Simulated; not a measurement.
## Ba₄Ti₄PH₃O₁₂: molecular dynamics (part 1 of 5)

Ba₄Ti₄PH₃O₁₂ (slab, 24 atoms in the cell), computed with DFT PBE, scalar-relativistic, plane waves, PAW, PAW set soft_1, no spin polarisation.

The structure derives from an entry of the Crystallography Open Database. The input holds or restrains some coordinates. It belongs to a series of runs on one base structure; here: dynamics from the start.

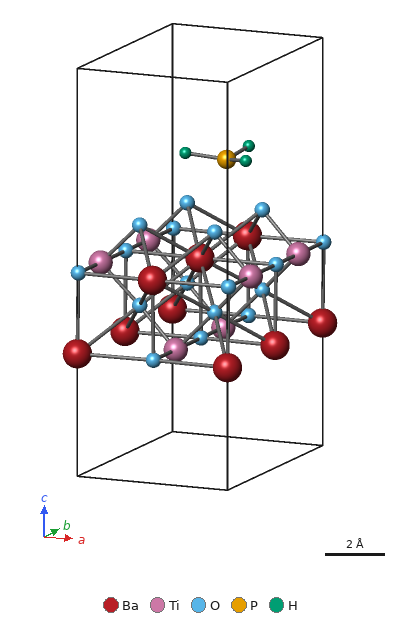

Fig. 1: The starting structure (ball-and-stick view of the cell of the calculation, with the vacuum cut short, seen slightly off an axis). An atom can appear more than once, as a periodic image.

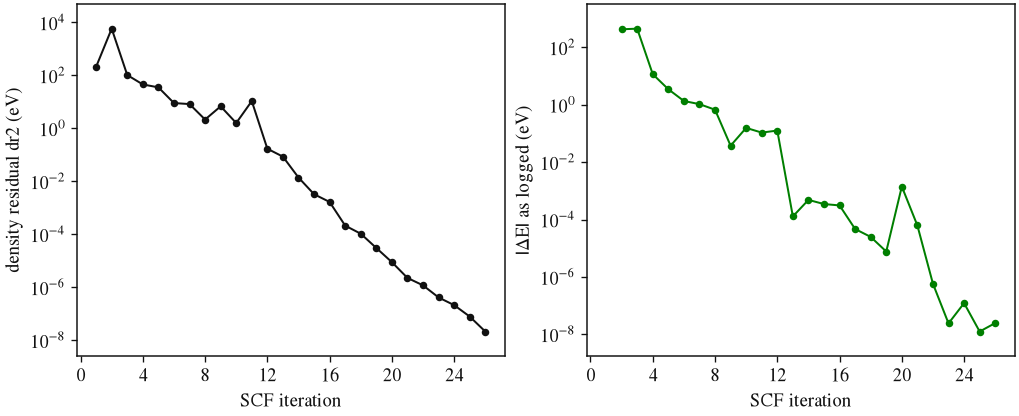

Fig. 2: Convergence of the self-consistent field: density residual dr2 and size of the energy change against the SCF iteration. The residual falls unevenly and jumps up by a factor of two or more 3 times on the way down.

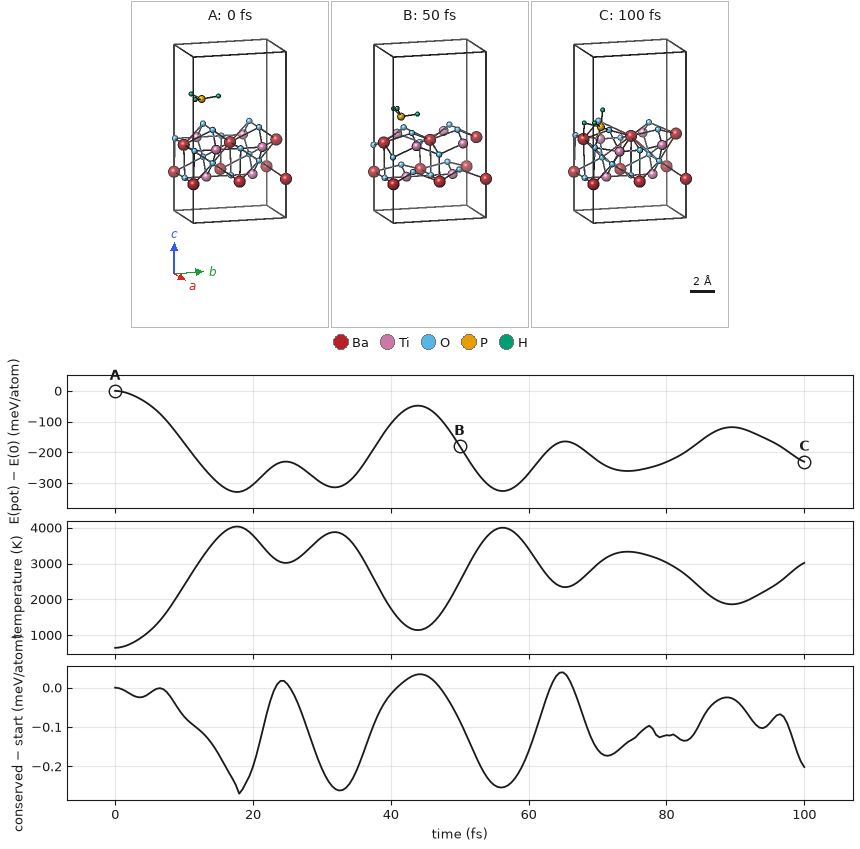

Fig. 3: Frames of the molecular dynamics (ball-and-stick, simulation cell, with the vacuum cut short, seen slightly off an axis) above the curves, on which the letters mark them. The trajectory kept here has 201 frames over 100 fs. The temperature starts at 645 K, ranges from 645 to 4031 K and averages 2836 K over the second half. The potential energy ends 230.2 meV/atom below its first value. The conserved quantity stays within 0.31 meV/atom. With the common drift removed, the root-mean-square displacement is 0.92 Å, and H23 has moved furthest (2.56 Å).

These pictures come from the run below.

Input file:
```yaml
accuracy: low
crystal:
  lattice:
    - [5.644833, 0.0, 0.0]
    - [0.0, 8.05, 0.0]
    - [0.0, 0.0, 17.233625]
  atoms:
    - { symbol: Ba, position: [0.0, 0.0, 0.0580261] }
    - { symbol: Ti, position: [0.5, 0.245, 0.0580261] }
    - { symbol: O, position: [0.25, 0.2605, 0.139913] }
    - { symbol: O, position: [0.75, 0.2605, 0.139913] }
    - { symbol: O, position: [0.5, 0.011, 0.0580261] }
    - { symbol: Ba, position: [0.5, 0.0, 0.2217999] }
    - { symbol: Ti, position: [0.0, 0.245, 0.2217999] }
    - { symbol: O, position: [0.75, 0.2605, 0.3036868] }
    - { symbol: O, position: [0.25, 0.2605, 0.3036868] }
    - { symbol: O, position: [0.0, 0.011, 0.2217999] }
    - { symbol: Ba, position: [0.0, 0.5, 0.0580261] }
    - { symbol: Ti, position: [0.5, 0.745, 0.0580261] }
    - { symbol: O, position: [0.25, 0.7605, 0.139913] }
    - { symbol: O, position: [0.75, 0.7605, 0.139913] }
    - { symbol: O, position: [0.5, 0.511, 0.0580261] }
    - { symbol: Ba, position: [0.5, 0.5, 0.2217999] }
    - { symbol: Ti, position: [0.0, 0.745, 0.2217999] }
    - { symbol: O, position: [0.75, 0.7605, 0.3036868] }
    - { symbol: O, position: [0.25, 0.7605, 0.3036868] }
    - { symbol: O, position: [0.0, 0.511, 0.2217999] }
    - { symbol: P, position: [0.928945, 0.1034751, 0.4713745] }
    - { symbol: H, position: [0.9658954, 0.2779593, 0.483734] }
    - { symbol: H, position: [0.694984, 0.0386714, 0.483734] }
    - { symbol: H, position: [1.1259557, -0.0062054, 0.483734] }
basis:
  ecutwfc: 420.0
kpoints:
  mp_grid: { grid: [2, 2, 1] }
hamiltonian:
  xc: pbe
  pseudopotentials: { kind: paw, paw: { folder: soft_1 } }
scf:
  occupations: { method: fermi_dirac, width: 0.02 }
  lower_state_search: "off"
md:
  timestep: 0.5
  n_steps: 200
  ensemble: nve
  initial_velocities: zero
  seed: 495559
  initial_site_velocities:
    - { site: 20, velocity: [0.0, 0.0, -0.029179] }
    - { site: 21, velocity: [0.0, 0.0, -0.029179] }
    - { site: 22, velocity: [0.0, 0.0, -0.029179] }
    - { site: 23, velocity: [0.0, 0.0, -0.029179] }
  constraints: [{ sites: [0, 1, 4, 10, 11, 14] }]
```

Launched with:
```bash
dft run input.yaml --threads 2 --pin off --max-ram 5120MiB --backend cpu --events-out ev --progress --plain --runs-dir out
```

Output:
```
Warning: md: disabling space-group detection — thermal motion breaks the input geometry's symmetry, so no spatial operation reduces the k-mesh or symmetrises the density; time reversal is kept, so that k and −k are solved as one point where they differ and the mesh holds both, and exact exchange and, on two spinor components, a DFT+U term hold to it where the run has them: on two components no moment then forms, and a state that bears one, which a typed moment (crystal.atoms[].spin; refused beside efield: under a hybrid functional) reaches, can lie lower, under hf by electronvolts; crystal.symmetry.detect: false (a key that needs symmetry detection or time reversal refuses this as the deck is read) with time_reversal: false beside it drops time reversal too
Engine: dft, aarch64-unknown-linux-gnu
Pseudopotentials: kind: paw
Pseudopotential: Ba, paw, valence charge 10, recommended cutoff 420 eV (normal), [file]
Pseudopotential: Ti, paw, valence charge 12, recommended cutoff 420 eV (normal), [file]
Pseudopotential: O, paw, valence charge 6, recommended cutoff 420 eV (normal), [file]
Pseudopotential: P, paw, valence charge 5, recommended cutoff 420 eV (normal), [file]
Pseudopotential: H, paw, valence charge 1, recommended cutoff 420 eV (normal), [file]
Functional definition: PBE
  parameter kappa = 0.804
  parameter beta = 0.06672455060314922
  exchange = pbe_x(kappa = kappa, mu = beta*pi^2/3)
  correlation = pbe_c(beta = beta)
Crystal: 24 atoms, lattice volume = 783.112 Å³
Basis set: ecut = 420 eV, 15377 PW (Γ), exchange–correlation on 80×108×240 points (8 copies of the dense FFT grid, shifted against one another)
Bands: 108, of which v1, the nominal top of the filled ones, is band 84 counted from 1 (83 counted from 0)
Symmetry: 1 space group operations
k-points: 4
Non-local potential: Ba, projectors of the file, l = 0: 3, l = 1: 2, l = 2: 2, l = 3: 2
Non-local potential: Ti, projectors of the file, l = 0: 3, l = 1: 2, l = 2: 3, l = 3: 1
Non-local potential: O, projectors of the file, l = 0: 2, l = 1: 2, l = 2: 1
Non-local potential: P, projectors of the file, l = 0: 2, l = 1: 2, l = 2: 1
Non-local potential: H, projectors of the file, l = 0: 2, l = 1: 1
PAW form: soft (Blöchl's): semilocal exchange-correlation on the pseudo side does not see the compensation charge
PAW one-centre angular grid: Ba, 194 points (default); XC on 64 Gauss nodes
PAW one-centre angular grid: Ti, 590 points (default); XC on 64 Gauss nodes
PAW one-centre angular grid: O, 110 points (default); XC on 64 Gauss nodes
PAW one-centre angular grid: P, 110 points (default); XC on 64 Gauss nodes
PAW one-centre angular grid: H, 110 points (default); XC on 64 Gauss nodes
Initial wavefunctions: pseudopotential atomic-orbital guess
Functional: x = pbe(κ = 0.804, μ = 0.2195149727645171), c = pbe(β = 0.06672455060314922)
SCF iter   1: F=—  HF=-41462.603170 eV  |F-HF|=—  |Δ(HF+E_count)|=         —  Δρ=1.19e-1  dr2=2.11e2  ethr=3.10e-3  ⟨swp⟩=10.0  Hψ=2276  notcnv=0  defer=13
preconditioner: auto → LDOS  [insulator: Δε(μ)=0.182 eV  Ē_g=10.218 eV  σ=0.020 eV  W_gap=0.98  n_scr=120 (ndim 8)  ℏωp=13.5 eV  f_vac=0.458  D(μ)=0.75/eV (n_scr^D=2)  ε∞_Penn≈2.8  β→1.0]
SCF iter   2: F=—  HF=-41889.053406 eV  |F-HF|=—  |Δ(HF+E_count)|=    4.26e2  Δρ=4.97e-1  dr2=5.81e3  ethr=3.10e-3  ⟨swp⟩=15.5  Hψ=3557  notcnv=0  defer=69  recentre
SCF iter   3: F=—  HF=-41441.447952 eV  |F-HF|=—  |Δ(HF+E_count)|=    4.48e2  Δρ=6.52e-2  dr2=1.03e2  ethr=3.10e-3  ⟨swp⟩=12.5  Hψ=2828  notcnv=0  defer=56
SCF iter   4: F=—  HF=-41429.867338 eV  |F-HF|=—  |Δ(HF+E_count)|=    1.16e1  Δρ=3.04e-2  dr2=4.55e1  ethr=3.10e-3  ⟨swp⟩=6.2  Hψ=894  notcnv=0  defer=51
SCF iter   5: F=—  HF=-41426.398402 eV  |F-HF|=—  |Δ(HF+E_count)|=    3.47e0  Δρ=2.60e-2  dr2=3.53e1  ethr=3.10e-3  ⟨swp⟩=9.8  Hψ=1071  notcnv=0  defer=49
SCF iter   6: F=—  HF=-41425.044647 eV  |F-HF|=—  |Δ(HF+E_count)|=    1.35e0  Δρ=2.61e-2  dr2=9.02e0  ethr=3.10e-3  ⟨swp⟩=3.2  Hψ=546  notcnv=0  defer=51
SCF iter   7: F=—  HF=-41423.994292 eV  |F-HF|=—  |Δ(HF+E_count)|=    1.05e0  Δρ=2.09e-2  dr2=8.25e0  ethr=3.10e-3  ⟨swp⟩=3.0  Hψ=548  notcnv=0  defer=51
SCF iter   8: F=—  HF=-41423.322593 eV  |F-HF|=—  |Δ(HF+E_count)|=   6.72e-1  Δρ=1.23e-2  dr2=2.15e0  ethr=3.10e-3  ⟨swp⟩=3.5  Hψ=657  notcnv=0  defer=50
SCF iter   9: F=—  HF=-41423.285226 eV  |F-HF|=—  |Δ(HF+E_count)|=   3.74e-2  Δρ=1.37e-2  dr2=6.79e0  ethr=1.28e-3  ⟨swp⟩=5.8  Hψ=1003  notcnv=0  defer=50  recentre
SCF iter  10: F=—  HF=-41423.129119 eV  |F-HF|=—  |Δ(HF+E_count)|=   1.56e-1  Δρ=8.59e-3  dr2=1.59e0  ethr=1.28e-3  ⟨swp⟩=2.2  Hψ=571  notcnv=0  defer=50
SCF iter  11: F=—  HF=-41423.236308 eV  |F-HF|=—  |Δ(HF+E_count)|=   1.07e-1  Δρ=1.74e-2  dr2=1.07e1  ethr=9.45e-4  ⟨swp⟩=2.5  Hψ=443  notcnv=0  defer=50  recentre
SCF iter  12: F=—  HF=-41423.109850 eV  |F-HF|=—  |Δ(HF+E_count)|=   1.26e-1  Δρ=3.21e-3  dr2=1.70e-1  ethr=9.45e-4  ⟨swp⟩=1.5  Hψ=481  notcnv=0  defer=50
SCF iter  13: F=—  HF=-41423.109978 eV  |F-HF|=—  |Δ(HF+E_count)|=   1.28e-4  Δρ=1.97e-3  dr2=8.54e-2  ethr=1.01e-4  ⟨swp⟩=2.2  Hψ=418  notcnv=0  defer=50
SCF iter  14: F=—  HF=-41423.109495 eV  |F-HF|=—  |Δ(HF+E_count)|=   4.83e-4  Δρ=9.83e-4  dr2=1.39e-2  ethr=5.09e-5  ⟨swp⟩=2.2  Hψ=423  notcnv=0  defer=50
SCF iter  15: F=—  HF=-41423.109149 eV  |F-HF|=—  |Δ(HF+E_count)|=   3.46e-4  Δρ=5.54e-4  dr2=3.26e-3  ethr=8.26e-6  ⟨swp⟩=2.5  Hψ=586  notcnv=0  defer=50
SCF iter  16: F=—  HF=-41423.109459 eV  |F-HF|=—  |Δ(HF+E_count)|=   3.10e-4  Δρ=3.20e-4  dr2=1.66e-3  ethr=1.94e-6  ⟨swp⟩=2.0  Hψ=628  notcnv=0  defer=50
SCF iter  17: F=—  HF=-41423.109506 eV  |F-HF|=—  |Δ(HF+E_count)|=   4.67e-5  Δρ=1.16e-4  dr2=2.12e-4  ethr=9.91e-7  ⟨swp⟩=2.0  Hψ=386  notcnv=0  defer=50
SCF iter  18: F=—  HF=-41423.109531 eV  |F-HF|=—  |Δ(HF+E_count)|=   2.48e-5  Δρ=7.34e-5  dr2=1.05e-4  ethr=1.26e-7  ⟨swp⟩=2.0  Hψ=491  notcnv=0  defer=50
SCF iter  19: F=—  HF=-41423.109538 eV  |F-HF|=—  |Δ(HF+E_count)|=   7.67e-6  Δρ=4.56e-5  dr2=3.04e-5  ethr=6.25e-8  ⟨swp⟩=2.0  Hψ=464  notcnv=0  defer=50
SCF iter  20: F=—  HF=-41423.108126 eV  |F-HF|=—  |Δ(HF+E_count)|=   1.41e-3  Δρ=2.58e-5  dr2=8.86e-6  ethr=1.81e-8  ⟨swp⟩=2.2  Hψ=717  notcnv=0  defer=50
SCF iter  21: F=—  HF=-41423.108188 eV  |F-HF|=—  |Δ(HF+E_count)|=   6.19e-5  Δρ=1.34e-5  dr2=2.25e-6  ethr=5.27e-9  ⟨swp⟩=2.0  Hψ=513  notcnv=0  defer=50
SCF iter  22: F=—  HF=-41423.108188 eV  |F-HF|=—  |Δ(HF+E_count)|=   5.77e-7  Δρ=8.39e-6  dr2=1.18e-6  ethr=1.34e-9  ⟨swp⟩=2.0  Hψ=561  notcnv=0  defer=50
SCF iter  23: F=—  HF=-41423.108188 eV  |F-HF|=—  |Δ(HF+E_count)|=   2.40e-8  Δρ=5.61e-6  dr2=4.12e-7  ethr=7.02e-10  ⟨swp⟩=1.5  Hψ=387  notcnv=0  defer=50
SCF iter  24: F=—  HF=-41423.108189 eV  |F-HF|=—  |Δ(HF+E_count)|=   1.22e-7  Δρ=4.26e-6  dr2=2.11e-7  ethr=2.45e-10  ⟨swp⟩=2.0  Hψ=553  notcnv=0  defer=50
SCF iter  25: F=—  HF=-41423.108189 eV  |F-HF|=—  |Δ(HF+E_count)|=   1.25e-8  Δρ=2.69e-6  dr2=7.83e-8  ethr=1.25e-10  ⟨swp⟩=2.0  Hψ=529  notcnv=0  defer=50
SCF iter  26: F=-41423.108189 eV  HF=-41423.108189 eV  |F-HF|=1.16e-8  |Δ(HF+E_count)|=   2.46e-8  Δρ=1.48e-6  dr2=2.13e-8  ethr=1.43e-11  ⟨swp⟩=3.5  Hψ=1479  notcnv=0
SCF 1 converged in 26 iterations: F = -41423.108189 eV  dr2 = 2.13e-8
[...]
  greatest PAW one-centre occupation: 0.999 electrons in one spin orbital (limit 2), on the Ti atom at site 16 (counted from 0), in its partial waves of l = 0
md step     0: t =     0.00 fs  T =   644.7 K  F+E_penalty+E_count = -41423.10818860 eV  E_kin = 1.500030 eV  conserved = -41421.60815894 eV  (26 SCF iters)
Initial density: handed on by an earlier stage of this run
Initial wavefunctions: those handed on with the density
preconditioner: auto → LDOS  [metal: Δε(μ)=0.033 eV  Ē_g=9.595 eV  σ=0.020 eV  W_gap=0.37  n_scr=120 (ndim 8)  ℏωp=15.0 eV  f_vac=0.507  D(μ)=28.95/eV (n_scr^D=224)  β→1.0]
md step     1: t =     0.50 fs  T =   652.9 K  F+E_penalty+E_count = -41423.12737962 eV  E_kin = 1.519193 eV  conserved = -41421.60818640 eV  (12 SCF iters)
[... from here on the SCF iterations and repeated set-up lines of each step are left out, up to the last step ...]
md step     2: t =     1.00 fs  T =   671.4 K  F+E_penalty+E_count = -41423.17044398 eV  E_kin = 1.562185 eV  conserved = -41421.60825865 eV  (12 SCF iters)
md step     3: t =     1.50 fs  T =   699.7 K  F+E_penalty+E_count = -41423.23623457 eV  E_kin = 1.627869 eV  conserved = -41421.60836580 eV  (12 SCF iters)
md step     4: t =     2.00 fs  T =   736.9 K  F+E_penalty+E_count = -41423.32305999 eV  E_kin = 1.714569 eV  conserved = -41421.60849132 eV  (12 SCF iters)
md step     5: t =     2.50 fs  T =   782.4 K  F+E_penalty+E_count = -41423.42895027 eV  E_kin = 1.820337 eV  conserved = -41421.60861352 eV  (5 SCF iters)
md step     6: t =     3.00 fs  T =   835.2 K  F+E_penalty+E_count = -41423.55200375 eV  E_kin = 1.943296 eV  conserved = -41421.60870783 eV  (5 SCF iters)
md step     7: t =     3.50 fs  T =   894.8 K  F+E_penalty+E_count = -41423.69077313 eV  E_kin = 2.082022 eV  conserved = -41421.60875119 eV  (4 SCF iters)
md step     8: t =     4.00 fs  T =   961.0 K  F+E_penalty+E_count = -41423.84462018 eV  E_kin = 2.235892 eV  conserved = -41421.60872848 eV  (6 SCF iters)
md step     9: t =     4.50 fs  T =  1033.8 K  F+E_penalty+E_count = -41424.01394397 eV  E_kin = 2.405305 eV  conserved = -41421.60863861 eV  (7 SCF iters)
md step    10: t =     5.00 fs  T =  1113.9 K  F+E_penalty+E_count = -41424.20018418 eV  E_kin = 2.591685 eV  conserved = -41421.60849916 eV  (14 SCF iters)
md step    11: t =     5.50 fs  T =  1202.2 K  F+E_penalty+E_count = -41424.40553511 eV  E_kin = 2.797188 eV  conserved = -41421.60834678 eV  (6 SCF iters)
md step    12: t =     6.00 fs  T =  1299.8 K  F+E_penalty+E_count = -41424.63238547 eV  E_kin = 3.024157 eV  conserved = -41421.60822880 eV  (4 SCF iters)
md step    13: t =     6.50 fs  T =  1407.3 K  F+E_penalty+E_count = -41424.88260287 eV  E_kin = 3.274413 eV  conserved = -41421.60818941 eV  (4 SCF iters)
md step    14: t =     7.00 fs  T =  1525.2 K  F+E_penalty+E_count = -41425.15686303 eV  E_kin = 3.548607 eV  conserved = -41421.60825650 eV  (5 SCF iters)
md step    15: t =     7.50 fs  T =  1652.9 K  F+E_penalty+E_count = -41425.45423656 eV  E_kin = 3.845804 eV  conserved = -41421.60843298 eV  (5 SCF iters)
md step    16: t =     8.00 fs  T =  1789.4 K  F+E_penalty+E_count = -41425.77215983 eV  E_kin = 4.163462 eV  conserved = -41421.60869735 eV  (5 SCF iters)
md step    17: t =     8.50 fs  T =  1933.1 K  F+E_penalty+E_count = -41426.10677604 eV  E_kin = 4.497763 eV  conserved = -41421.60901342 eV  (6 SCF iters)
md step    18: t =     9.00 fs  T =  2082.0 K  F+E_penalty+E_count = -41426.45350398 eV  E_kin = 4.844162 eV  conserved = -41421.60934198 eV  (6 SCF iters)
md step    19: t =     9.50 fs  T =  2234.1 K  F+E_penalty+E_count = -41426.80765080 eV  E_kin = 5.198001 eV  conserved = -41421.60964948 eV  (8 SCF iters)
md step    20: t =    10.00 fs  T =  2387.5 K  F+E_penalty+E_count = -41427.16492111 eV  E_kin = 5.555006 eV  conserved = -41421.60991540 eV  (17 SCF iters)
md step    21: t =    10.50 fs  T =  2540.8 K  F+E_penalty+E_count = -41427.52171590 eV  E_kin = 5.911580 eV  conserved = -41421.61013587 eV  (10 SCF iters)
md step    22: t =    11.00 fs  T =  2692.6 K  F+E_penalty+E_count = -41427.87517369 eV  E_kin = 6.264852 eV  conserved = -41421.61032175 eV  (9 SCF iters)
md step    23: t =    11.50 fs  T =  2842.0 K  F+E_penalty+E_count = -41428.22301106 eV  E_kin = 6.612520 eV  conserved = -41421.61049070 eV  (6 SCF iters)
md step    24: t =    12.00 fs  T =  2988.2 K  F+E_penalty+E_count = -41428.56326645 eV  E_kin = 6.952608 eV  conserved = -41421.61065841 eV  (8 SCF iters)
md step    25: t =    12.50 fs  T =  3130.3 K  F+E_penalty+E_count = -41428.89403046 eV  E_kin = 7.283192 eV  conserved = -41421.61083876 eV  (6 SCF iters)
md step    26: t =    13.00 fs  T =  3267.4 K  F+E_penalty+E_count = -41429.21320670 eV  E_kin = 7.602164 eV  conserved = -41421.61104270 eV  (7 SCF iters)
md step    27: t =    13.50 fs  T =  3398.4 K  F+E_penalty+E_count = -41429.51832580 eV  E_kin = 7.907046 eV  conserved = -41421.61127937 eV  (6 SCF iters)
md step    28: t =    14.00 fs  T =  3522.1 K  F+E_penalty+E_count = -41429.80641885 eV  E_kin = 8.194867 eV  conserved = -41421.61155235 eV  (7 SCF iters)
md step    29: t =    14.50 fs  T =  3637.0 K  F+E_penalty+E_count = -41430.07395409 eV  E_kin = 8.462094 eV  conserved = -41421.61186036 eV  (7 SCF iters)
md step    30: t =    15.00 fs  T =  3741.2 K  F+E_penalty+E_count = -41430.31683846 eV  E_kin = 8.704637 eV  conserved = -41421.61220194 eV  (17 SCF iters)
md step    31: t =    15.50 fs  T =  3832.9 K  F+E_penalty+E_count = -41430.53048530 eV  E_kin = 8.917916 eV  conserved = -41421.61256907 eV  (6 SCF iters)
md step    32: t =    16.00 fs  T =  3909.9 K  F+E_penalty+E_count = -41430.70995434 eV  E_kin = 9.097006 eV  conserved = -41421.61294812 eV  (7 SCF iters)
```

Timing: the PBE dynamics run behind this (24 atoms in its input) took 36 min (wall time) on 2 threads of Arm Neoverse V2, with a peak memory of 1.7 GiB. The host was shared, so the time is rough. The program was a development build.
